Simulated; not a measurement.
## Geometry relaxation, with input and output: MnO (part 2 of 2)

The same run, continued: MnO (P6₃mc, 4 atoms in the cell); DFT PBE, scalar-relativistic, plane waves, PAW, spin-polarised; cutoff 420 eV, 12×12×8 k-mesh, Gaussian smearing of 0.1 eV, collinear spins. The structure derives from an entry of the Crystallography Open Database.

Geometry of the input (Å; fractional positions):
```
3.4353  0.0000  0.0000
-1.7176  2.9750  0.0000
0.0000  0.0000  5.3934
Mn 0.3333  0.6667  -0.0010
Mn 0.6667  0.3333  0.4990
O  0.3333  0.6667  0.3874
O  0.6667  0.3333  0.8874
```

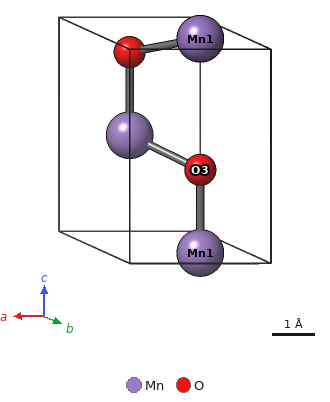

The geometry at step 2 of the log (ball-and-stick view of the cell of the calculation, seen at an oblique angle; atoms are numbered from 1 in the order of the input).

The program's output, continued
```
relax step   4: F+E_penalty+E_count = -8932.44149990 eV  Δ(F+E_penalty+E_count) = -5.173e-5 eV  max|allowed force component| = 1.936e-3 eV/Å  Δτ_max = 0.0020 Å  P = -0.004 GPa  Ω = 55.276 Å³  energy of the carried Pulay correction = -4.703e-4 eV  (5 SCF iters, dr2 threshold 1.29e-8 eV, accepted)
Initial wavefunctions: pseudopotential atomic-orbital guess (no wavefunctions were taken with the density)
iter 1 solved again at ethr=2.94e-8 eV; its pass at ethr=3.10e-3 eV (dr2=1.24e-5 eV) is discarded
SCF iter   1: F=—  HF=-8932.441957 eV  |F-HF|=—  |Δ(HF+E_count)|=         —  Δρ=3.50e-5 (↑3.50e-5 ↓3.03e-5)  dr2=2.24e-7  dr2_m=1.20e-8  M=9.999 μB ∫|m|=9.999 μB  β_m=0.65  ethr=2.94e-8  ⟨swp⟩=3.0  Hψ=37422  notcnv=0
SCF iter   2: F=—  HF=-8932.441987 eV  |F-HF|=—  |Δ(HF+E_count)|=   3.02e-5  Δρ=1.58e-5 (↑1.58e-5 ↓1.43e-5)  dr2=2.12e-7  dr2_m=1.12e-9  M=9.999 μB ∫|m|=9.999 μB  β_m=0.37  ethr=5.33e-10  ⟨swp⟩=2.0  Hψ=8393  notcnv=0
SCF iter   3: F=—  HF=-8932.441986 eV  |F-HF|=—  |Δ(HF+E_count)|=   7.49e-7  Δρ=1.28e-5 (↑1.28e-5 ↓1.11e-5)  dr2=1.86e-8  dr2_m=1.18e-9  M=9.999 μB ∫|m|=9.999 μB  β_m=0.65  ethr=5.04e-10  ⟨swp⟩=2.0  Hψ=8274  notcnv=0
SCF iter   4: F=—  HF=-8932.441991 eV  |F-HF|=—  |Δ(HF+E_count)|=   5.28e-6  Δρ=1.25e-6 (↑1.25e-6 ↓1.02e-6)  dr2=1.08e-9  dr2_m=3.88e-11  M=9.999 μB ∫|m|=9.999 μB  β_m=0.64  ethr=4.42e-11  ⟨swp⟩=2.0  Hψ=8938  notcnv=0
SCF iter   5: F=—  HF=-8932.441988 eV  |F-HF|=—  |Δ(HF+E_count)|=   3.63e-6  Δρ=8.18e-7 (↑8.18e-7 ↓1.94e-7)  dr2=3.36e-10  dr2_m=7.39e-11  M=9.999 μB ∫|m|=9.999 μB  β_m=0.61  ethr=2.57e-12  ⟨swp⟩=2.0  Hψ=9867  notcnv=0
SCF iter   6: F=—  HF=-8932.441988 eV  |F-HF|=—  |Δ(HF+E_count)|=  1.53e-10  Δρ=2.87e-7 (↑2.87e-7 ↓7.67e-8)  dr2=4.90e-11  dr2_m=9.29e-12  M=9.999 μB ∫|m|=9.999 μB  β_m=0.81  ethr=1.00e-12  ⟨swp⟩=2.2  Hψ=7425  notcnv=0
SCF iter   7: F=—  HF=-8932.441988 eV  |F-HF|=—  |Δ(HF+E_count)|=  6.37e-11  Δρ=4.55e-8 (↑4.55e-8 ↓1.77e-8)  dr2=1.60e-12  dr2_m=2.01e-13  M=9.999 μB ∫|m|=9.999 μB  β_m=0.90  ethr=1.00e-12  ⟨swp⟩=1.4  Hψ=5986  notcnv=0
SCF iter   8: F=-8932.441988 eV  HF=-8932.441988 eV  |F-HF|=1.82e-12  |Δ(HF+E_count)|=  5.46e-12  Δρ=1.77e-8 (↑6.74e-9 ↓1.77e-8)  dr2=2.78e-13  dr2_m=2.46e-14  M=9.999 μB ∫|m|=9.999 μB  ethr=1.00e-12  ⟨swp⟩=3.0  Hψ=20536  notcnv=0
SCF 5 converged in 8 iterations: F = -8932.441988 eV  dr2 = 2.78e-13
  greatest PAW one-centre occupation: 1.004 electrons in one spin orbital (limit 2), on the Mn atom at site 1 (counted from 0), in its partial waves of l = 1
relax step   5: F+E_penalty+E_count = -8932.44198766 eV  Δ(F+E_penalty+E_count) = -4.878e-4 eV  max|allowed force component| = 1.884e-3 eV/Å  Δτ_max = 0.0000 Å  P = +0.009 GPa  Ω = 55.276 Å³  stress off target by 5.10e-2 GPa  SCF on the basis re-selected at this cell (its energy is not comparable with the rows above)  (8 SCF iters)
basis re-selected at this cell: Δ(F+E_penalty+E_count) = -4.878e-4 eV, ΔP = +0.013 GPa vs the last step (what re-selecting the basis moved, of the pressure what is left beyond the Pulay correction that the steps carried, after the strain that the cell walked since its last selection, with what the two solves' SCF thresholds leave and, on support functions, any second-order correction that the steps lacked; it is no measure of the basis error at this ecutwfc). This SCF's stress stands 5.10e-2 GPa from its target on what of the cell is left free (relax.cell.stress_tol is 5.00e-2 GPa) and its largest allowed force component is 1.88e-3 eV/Å (relax.f_tol is 5.00e-3 eV/Å): not within both, so this SCF does not close the relaxation
Crystal: 4 atoms, lattice volume = 55.282 Å³
iter 1 solved again at ethr=3.40e-9 eV; its pass at ethr=3.10e-3 eV (dr2=1.43e-6 eV) is discarded
SCF iter   1: F=—  HF=-8932.441974 eV  |F-HF|=—  |Δ(HF+E_count)|=         —  Δρ=4.54e-5 (↑3.88e-5 ↓4.54e-5)  dr2=1.46e-6  dr2_m=3.26e-7  M=9.999 μB ∫|m|=9.999 μB  β_m=0.65  ethr=3.40e-9  ⟨swp⟩=2.4  Hψ=25576  notcnv=0
preconditioner: auto → none  [metal: Δε(μ)=0.030 eV  Ē_g=10.614 eV  σ=0.100 eV  W_gap=0.17  n_scr=2 (ndim 8)  ℏωp=25.5 eV  f_vac=0.046  D(μ)=0.30/eV (n_scr^D=0)]
SCF iter   2: F=—  HF=-8932.441975 eV  |F-HF|=—  |Δ(HF+E_count)|=   3.13e-7  Δρ=1.49e-5 (↑1.32e-5 ↓1.49e-5)  dr2=6.55e-8  dr2_m=5.36e-8  M=9.999 μB ∫|m|=9.999 μB  β_m=0.52  ethr=3.40e-9  ⟨swp⟩=2.4  Hψ=9189  notcnv=0
SCF iter   3: F=—  HF=-8932.441975 eV  |F-HF|=—  |Δ(HF+E_count)|=   1.37e-7  Δρ=6.66e-6 (↑6.14e-6 ↓6.66e-6)  dr2=1.50e-8  dr2_m=1.22e-8  M=9.999 μB ∫|m|=9.999 μB  β_m=0.59  ethr=1.56e-10  ⟨swp⟩=2.0  Hψ=9473  notcnv=0
SCF iter   4: F=—  HF=-8932.441975 eV  |F-HF|=—  |Δ(HF+E_count)|=   4.36e-8  Δρ=3.39e-6 (↑3.39e-6 ↓1.94e-6)  dr2=4.32e-9  dr2_m=2.08e-9  M=9.999 μB ∫|m|=9.999 μB  β_m=0.56  ethr=3.57e-11  ⟨swp⟩=2.0  Hψ=9838  notcnv=0
SCF iter   5: F=-8932.441975 eV  HF=-8932.441975 eV  |F-HF|=2.55e-11  |Δ(HF+E_count)|=   4.20e-9  Δρ=9.20e-7 (↑6.28e-7 ↓9.20e-7)  dr2=3.86e-10  dr2_m=2.02e-10  M=9.999 μB ∫|m|=9.999 μB  ethr=1.03e-11  ⟨swp⟩=4.8  Hψ=27563  notcnv=0
SCF 6 converged in 5 iterations: F = -8932.441975 eV  dr2 = 3.86e-10
relax step   6: F+E_penalty+E_count = -8932.44197472 eV  Δ(F+E_penalty+E_count) = +1.294e-5 eV  max|allowed force component| = 5.595e-5 eV/Å  Δτ_max = 0.0003 Å  P = +0.000 GPa  Ω = 55.282 Å³  energy of the carried Pulay correction = -1.716e-5 eV  (5 SCF iters, dr2 threshold 6.50e-9 eV, accepted)
iter 1 solved again at ethr=2.54e-8 eV; its pass at ethr=3.10e-3 eV (dr2=1.07e-5 eV) is discarded
SCF iter   1: F=—  HF=-8932.441986 eV  |F-HF|=—  |Δ(HF+E_count)|=         —  Δρ=1.16e-5 (↑1.16e-5 ↓9.64e-6)  dr2=6.04e-9  dr2_m=6.80e-10  M=9.999 μB ∫|m|=9.999 μB  β_m=0.65  ethr=2.54e-8  ⟨swp⟩=3.0  Hψ=37454  notcnv=0
SCF iter   2: F=—  HF=-8932.441993 eV  |F-HF|=—  |Δ(HF+E_count)|=   6.96e-6  Δρ=4.07e-6 (↑4.07e-6 ↓3.38e-6)  dr2=8.42e-10  dr2_m=1.13e-10  M=9.999 μB ∫|m|=9.999 μB  β_m=0.63  ethr=1.44e-11  ⟨swp⟩=2.0  Hψ=9874  notcnv=0
SCF iter   3: F=—  HF=-8932.441992 eV  |F-HF|=—  |Δ(HF+E_count)|=   1.58e-7  Δρ=4.89e-7 (↑4.23e-7 ↓4.89e-7)  dr2=1.31e-10  dr2_m=1.12e-11  M=9.999 μB ∫|m|=9.999 μB  β_m=0.55  ethr=2.01e-12  ⟨swp⟩=2.0  Hψ=8942  notcnv=0
SCF iter   4: F=—  HF=-8932.441992 eV  |F-HF|=—  |Δ(HF+E_count)|=   6.17e-9  Δρ=1.29e-7 (↑1.29e-7 ↓1.08e-7)  dr2=2.67e-12  dr2_m=5.92e-12  M=9.999 μB ∫|m|=9.999 μB  β_m=0.77  ethr=1.00e-12  ⟨swp⟩=2.1  Hψ=7676  notcnv=0
SCF iter   5: F=-8932.441992 eV  HF=-8932.441992 eV  |F-HF|=5.46e-12  |Δ(HF+E_count)|=  5.64e-11  Δρ=1.06e-7 (↑8.05e-8 ↓1.06e-7)  dr2=1.33e-11  dr2_m=1.08e-12  M=9.999 μB ∫|m|=9.999 μB  ethr=1.00e-12  ⟨swp⟩=3.2  Hψ=20624  notcnv=0
SCF 7 converged in 5 iterations: F = -8932.441992 eV  dr2 = 1.33e-11
relax step   7: F+E_penalty+E_count = -8932.44199240 eV  Δ(F+E_penalty+E_count) = -1.768e-5 eV  max|allowed force component| = 7.247e-5 eV/Å  Δτ_max = 0.0000 Å  P = +0.000 GPa  Ω = 55.282 Å³  stress off target by 4.58e-3 GPa  SCF on the basis re-selected at this cell (its energy is not comparable with the rows above)  (5 SCF iters)
basis re-selected at this cell: Δ(F+E_penalty+E_count) = -1.768e-5 eV, ΔP = +0.000 GPa vs the last step (what re-selecting the basis moved, of the pressure what is left beyond the Pulay correction that the steps carried, after the strain that the cell walked since its last selection, with what the two solves' SCF thresholds leave and, on support functions, any second-order correction that the steps lacked; it is no measure of the basis error at this ecutwfc). This SCF's stress stands 4.58e-3 GPa from its target on what of the cell is left free (relax.cell.stress_tol is 5.00e-2 GPa) and its largest allowed force component is 7.25e-5 eV/Å (relax.f_tol is 5.00e-3 eV/Å): within both
WARN: an SCF from ferrimagnetic starting moments (-4.45, 4.45, 0.24, 0.24 Bohr magnetons, atom by atom) was not made, by what the run has read of turns of its moments that order reads lower: the deck asks for what bars it, or types moments that do (magnetization.spin_polarized, in the input reference, names some of the keys), or the run goes by scf.lower_state_search: light, the default, which as a rule tries one only behind a close that has lost an order of both signs, or on which an open d or half-filled 4f shell of a PAW file has lost a moment that was set nearer to Hund's than to what is left; or, under a Hubbard U, one that names an f shell that the input leaves bare beside given moments, or a larger moment for a shell of low spin that is given one. standard, with a start from the atoms, tries one behind each close (in a relaxation, ahead of its steps or at their end). To set out from that order, type those moments (crystal.atoms[].spin; where shells were raised to Hund's moment, beside crystal.symmetry.detect: false) under scf.lower_state_search: light. The bands of the close that named these starting moments, or of the one ahead of a search that led to it (under cold or Methfessel-Paxton smearing those of the Gaussian ahead of it) read a cost of -389.45 meV for the turn to them, carried on from a small turn (-389.45 by the pairs of d shells alone)
SCF converged after 5 iterations
Magnetization: 9.9985 μB (25.9993 up, 16.0007 down)
Absolute magnetization: 9.9985 μB (∫|ρ↑−ρ↓|, with the PAW one-centre terms)
Spin contamination: 0.0125 ħ² per cell (⟨S²⟩ above its minimum at these occupations)
Per-site moments (μB) at R_I (Å): [(3.9837116916917, 0.8560745567605723), (3.9837116916917004, 0.8560745567605721), (0.2205033959618821, 0.8560745567605721), (0.22050339596188245, 0.8560745567605723)]
Free energy (F): -8932.441992 eV
Harris-Foulkes:  -8932.441992 eV  (|F-HF|=5.46e-12)
Internal energy: -8932.440485 eV  (E = F + TS)
E sigma→0 (E₀):  -8932.441238 eV
Entropy (-TS):   -0.001508 eV (-0.377 meV/atom)
Fermi energy:    10.052113 eV
--- Per-component energies (eV) ---
  E_band       = -634.502919
  E_kinetic    = 944.950257
  E_local      = -5305.806265  (includes V_loc(G=0)·N_el)
  E_nonlocal   = 603.695246
  E_hartree    = 2140.958335
  E_xc         = -367.933234
  E_vxc        = -469.842971  (∫ρ·V_xc dr)
  E_paw        = -2930.341984  (= ΣΔE_a)
  E_vpaw       = -689.420859  (= ΣTr[D̂ρ^β])
  E_aug_tail   = 0.004766  (compensation charges beyond the density's cutoff)
  E_ewald      = -4017.967606
  E_smearing   = -0.001508  (= −TS)
  E_closure    = -0.000000  (closes the sum)
  Σ components = -8932.441992   (vs F -8932.441992, Δ=0.00e0)
--- Forces (eV/Å), atoms counted from 1 ---
  atom   1  Mn    -0.00000000    -0.00000000     0.00007279
  atom   2  Mn     0.00000000     0.00000000     0.00007279
  atom   3  O      0.00000000     0.00000000    -0.00007215
  atom   4  O     -0.00000000    -0.00000000    -0.00007215
  max |Σ_I F_I| component: 1.29e-6 eV/Å
--- Stress (GPa, compression-positive) ---
       -0.001767       0.000000      -0.000000
        0.000000      -0.001767      -0.000000
       -0.000000      -0.000000       0.004584
  P = ⅓ Tr σ = 0.0004 GPa (0.004 kbar)
--- Band table (eV; the first three rows and the last of 190) ---
  k-point 0 ↑: bands = ["-71.6766", "-71.6741", "-40.4645", "-40.4345", "-40.4287", "-40.4287", "-40.4236", "-40.4236", "-9.6311", "-9.1639", "3.3225", "4.0171", "4.0171", "4.2119", "4.2119", "4.2592", "7.0187", "7.0187", "7.5030", "7.5030", "7.6657", "8.6353", "9.3525", "9.3525", "9.7024", "10.1032", "10.1032", "13.6700", "15.4492", "21.1929", "21.1929"]
  k-point 1 ↑: bands = ["-71.6765", "-71.6742", "-40.4633", "-40.4357", "-40.4286", "-40.4286", "-40.4238", "-40.4238", "-9.6130", "-9.1811", "3.3157", "4.0204", "4.0204", "4.1682", "4.2000", "4.2000", "7.0438", "7.0438", "7.4944", "7.4944", "7.7624", "8.7310", "9.3764", "9.3764", "9.7536", "10.0729", "10.0729", "13.3526", "15.7732", "21.1773", "21.1773"]
  k-point 2 ↑: bands = ["-71.6762", "-71.6744", "-40.4601", "-40.4389", "-40.4280", "-40.4280", "-40.4244", "-40.4244", "-9.5613", "-9.2305", "3.3157", "3.9470", "4.0316", "4.0316", "4.1685", "4.1685", "7.1133", "7.1133", "7.4638", "7.4638", "8.0162", "8.8724", "9.4484", "9.4484", "9.9866", "9.9866", "9.9906", "12.6995", "16.4609", "20.6365", "21.1552"]
  k-point 94 ↓: bands = ["-66.8133", "-66.8133", "-35.6976", "-35.6976", "-35.6765", "-35.6765", "-35.6722", "-35.6722", "-8.6677", "-8.6677", "4.4043", "4.4043", "4.7707", "4.7707", "5.7531", "5.7531", "10.7199", "10.7199", "11.6946", "11.6946", "11.9146", "11.9146", "12.2906", "12.2906", "12.6101", "12.6101", "17.4532", "17.4532", "17.5729", "17.5729", "18.9479"]
--- Relaxed structure (5 steps of the walk, 5 accepted, 2 SCFs on fresh bases) ---
  F+E_penalty+E_count = -8932.44199240 eV   max|allowed force component| = 7.247e-5 eV/Å   (the final SCF, on the basis selected at the relaxed cell)
  cell:  # Å, volume = 55.2823 Å³
    - [3.4335188164225596, 0.0, -2.897422922285027e-35]
    - [-1.7167594082112798, 2.973514519393815, 2.7033323892456027e-35]
    - [-4.5489722845764917e-35, 2.2744861422882458e-35, 5.414727989739333]
  atoms:
    - { symbol: Mn, position: [0.3333333333333333, 0.6666666666666666, -6.341386628766821e-5] }
    - { symbol: Mn, position: [0.6666666666666666, 0.3333333333333333, 0.49993658613371234] }
    - { symbol: O, position: [0.3333333333333333, 0.6666666666666666, 0.3864934138662877] }
    - { symbol: O, position: [0.6666666666666666, 0.3333333333333333, 0.8864934138662875] }
--- Löwdin populations: 4 sites ---
  site symbol       q [e]    m [muB]
     0     Mn     13.7984     4.6160
     1     Mn     13.7984     4.6160
     2      O      7.0544     0.3174
     3      O      7.0544     0.3174
  spilling = 0.007009 (of n_electrons = 42.000000)
```

File populations.tsv
```
# site	symbol	l	j	q_up	q_dn
# orbitals = lowdin
# n_electrons = 42.000000
# spilling = 0.007009
0	Mn	0_3S	-	0.999786	0.999782
0	Mn	0_4S	-	0.262955	0.198879
0	Mn	1_3P	-	2.999032	2.997769
0	Mn	2_3D	-	4.945453	0.394756
1	Mn	0_3S	-	0.999786	0.999782
1	Mn	0_4S	-	0.262955	0.198879
1	Mn	1_3P	-	2.999032	2.997769
1	Mn	2_3D	-	4.945453	0.394756
2	O	0_2S	-	0.943687	0.899189
2	O	1_2P	-	2.742212	2.469314
3	O	0_2S	-	0.943687	0.899189
3	O	1_2P	-	2.742212	2.469314
```

Trajectory as extended XYZ (Å, eV, eV/Å), 7 frames, from step=1 to step=7
```
4
Lattice="3.4353 0.0000 0.0000 -1.7176 2.9750 0.0000 0.0000 0.0000 5.3934" Properties=species:S:1:pos:R:3:forces:R:3 step=1 energy=-8932.44169 pressure_GPa=0.30
Mn    0.0000    1.9833   -0.0054    0.0000   0.0000   0.0127
Mn    1.7176    0.9917    2.6913    0.0000   0.0000   0.0127
O     0.0000    1.9833    2.0895    0.0000   0.0000  -0.0127
O     1.7176    0.9917    4.7862    0.0000   0.0000  -0.0127
4
Lattice="3.4360 0.0000 0.0000 -1.7180 2.9757 0.0000 0.0000 0.0000 5.4008" Properties=species:S:1:pos:R:3:forces:R:3 step=2 energy=-8932.44156 pressure_GPa=0.09
Mn    0.0000    1.9838   -0.0044    0.0000   0.0000   0.0126
Mn    1.7180    0.9919    2.6959    0.0000   0.0000   0.0126
O     0.0000    1.9838    2.0915    0.0000   0.0000  -0.0126
O     1.7180    0.9919    4.7918    0.0000   0.0000  -0.0126
4
Lattice="3.4353 0.0000 0.0000 -1.7176 2.9750 0.0000 0.0000 0.0000 5.4094" Properties=species:S:1:pos:R:3:forces:R:3 step=3 energy=-8932.44145 pressure_GPa=-0.03
Mn    0.0000    1.9833   -0.0026    0.0000   0.0000   0.0096
Mn    1.7176    0.9917    2.7021    0.0000   0.0000   0.0096
O     0.0000    1.9833    2.0930    0.0000   0.0000  -0.0096
O     1.7176    0.9917    4.7977    0.0000   0.0000  -0.0096
4
Lattice="3.4342 0.0000 0.0000 -1.7171 2.9741 0.0000 0.0000 0.0000 5.4122" Properties=species:S:1:pos:R:3:forces:R:3 step=4 energy=-8932.44150 pressure_GPa=-0.00
Mn    0.0000    1.9827   -0.0006    0.0000   0.0000  -0.0019
Mn    1.7171    0.9914    2.7055    0.0000   0.0000  -0.0019
O     0.0000    1.9827    2.0920    0.0000   0.0000   0.0019
O     1.7171    0.9914    4.7981    0.0000   0.0000   0.0019
4
Lattice="3.4342 0.0000 0.0000 -1.7171 2.9741 0.0000 0.0000 0.0000 5.4122" Properties=species:S:1:pos:R:3:forces:R:3 step=5 energy=-8932.44199 pressure_GPa=0.01
Mn    0.0000    1.9827   -0.0006    0.0000   0.0000  -0.0019
Mn    1.7171    0.9914    2.7055    0.0000   0.0000  -0.0019
O     0.0000    1.9827    2.0920    0.0000   0.0000   0.0019
O     1.7171    0.9914    4.7981    0.0000   0.0000   0.0019
4
Lattice="3.4335 0.0000 0.0000 -1.7168 2.9735 0.0000 0.0000 0.0000 5.4147" Properties=species:S:1:pos:R:3:forces:R:3 step=6 energy=-8932.44197 pressure_GPa=0.00
Mn    0.0000    1.9823   -0.0003    0.0000   0.0000   0.0001
Mn    1.7168    0.9912    2.7070    0.0000   0.0000   0.0001
O     0.0000    1.9823    2.0928    0.0000   0.0000  -0.0001
O     1.7168    0.9912    4.8001    0.0000   0.0000  -0.0001
4
Lattice="3.4335 0.0000 0.0000 -1.7168 2.9735 0.0000 0.0000 0.0000 5.4147" Properties=species:S:1:pos:R:3:forces:R:3 step=7 energy=-8932.44199 pressure_GPa=0.00
Mn    0.0000    1.9823   -0.0003    0.0000   0.0000   0.0001
Mn    1.7168    0.9912    2.7070    0.0000   0.0000   0.0001
O     0.0000    1.9823    2.0928    0.0000   0.0000  -0.0001
O     1.7168    0.9912    4.8001    0.0000   0.0000  -0.0001
```

Results in brief

```tsv
quantity	value
outcome	converged
space group (tolerance 0.01 Å)	P6₃mc (186)
electrons treated	42
free energy	−8932.4420 eV
Fermi energy	10.052 eV
gap on the k-point mesh	none (metallic)
net moment of the cell	10.00 μB
integrated absolute moment	10.00 μB
pressure	0.00 GPa
final volume	55.28 Å³
largest force (length of the vector) at the end	under 0.001 eV/Å
final cell	a = 3.434 Å, b = 3.434 Å, c = 5.415 Å, α = 90.00°, β = 90.00°, γ = 120.00°
hardware	4 threads of Intel Xeon @ 2.90GHz (Ice Lake), 128 GiB of memory available, shared host
wall time	50 s (CPU time 3.1 min)
peak memory	0.76 GiB
```

Notes

The electronic state found may not be the lowest one. Warnings of the run: another magnetic order may lie lower.
